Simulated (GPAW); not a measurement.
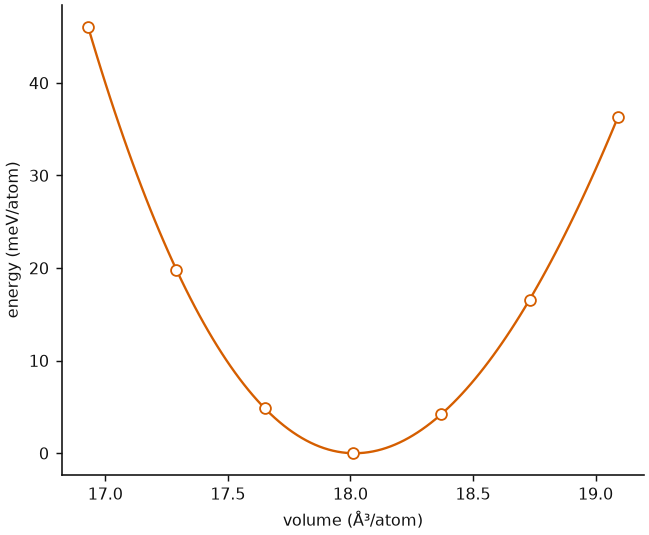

The plot gives the computed energy against volume.

Computed with GPAW 26.7.0: PAW DFT in plane waves, on a grid or in atomic orbitals, no spin polarisation; energies at scaled volumes of the given cell, shape and fractions fixed, counted from the fit's minimum, third-order Birch-Murnaghan fit. Level: PBE with D4.

For which of these solids was it computed?
A. MgS, Fm-3m (No. 225)
B. Ta, Im-3m (No. 229)
C. GaAs, F-43m (No. 216)

B, Ta: energy from 0.03 meV/atom to 46.05 meV/atom, V0 18.02 Å³/atom, B0 201 GPa. The others give: MgS, energy from 0.01 meV/atom to 24.57 meV/atom, V0 17.27 Å³/atom, B0 80 GPa; GaAs, energy from 0.02 meV/atom to 35.15 meV/atom, V0 23 Å³/atom, B0 71.3 GPa.

Timing: 3 timed runs behind this (PBE+D4 equation of state) took 45 to 79 s of wall time each, on one thread of various Arm Neoverse and Intel Xeon processors. The hosts were shared with other jobs, which can slow a run.
